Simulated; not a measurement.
BiPd

```
Bi Pd
1.0
     4.17692    0.00000    0.00000
    -2.08846    3.61732    0.00000
     0.00000    0.00000    5.63371
Bi Pd
2 2
Direct
  0.33333 0.66667 0.25000
  0.66667 0.33333 0.75000
  0.00000 0.00000 0.00000
  0.00000 0.00000 0.50000
```

Space group P6₃/mmc; changed on purpose from its base cell (volume × 0.94, shape and atoms relaxed); computed pressure about 7 GPa in this cell.

Computed with an electronic-structure code, DFT r2SCAN, scalar-relativistic, plane waves, PAW.

> What can the converged valence pseudo-density and electron localisation function tell about the bonding?

Bi–Pd (2.79 Å): ρ is about 0.34 e/Å³ halfway; the ELF is about 0.30 at the midpoint: no localised pair shows between them.
Pd–Pd (2.82 Å): ρ at the midpoint is about 0.27 e/Å³; the ELF is about 0.20 at the midpoint: no localised pair shows between them.

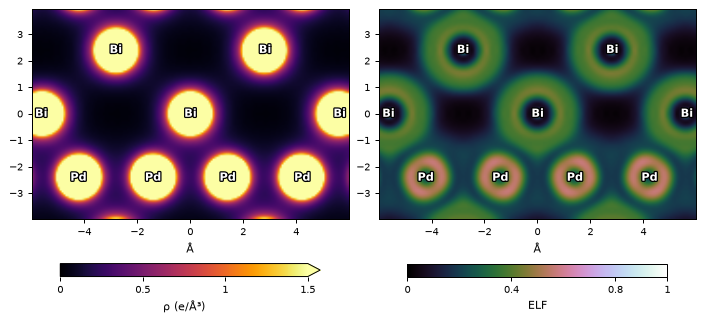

Computed valence pseudo-density and electron localisation function on the (110) plane of the conventional cell, in this order. 

The density is the valence pseudo-density of a PAW calculation; it isn't the true density close to the nuclei.

A run of the r2SCAN fixed-volume relaxation behind this (4 atoms in its input) took 1.9 min of wall time on one thread of Arm Neoverse V1, with a peak memory of 0.76 GiB. The host was shared, so the time is rough. The program was a development build.
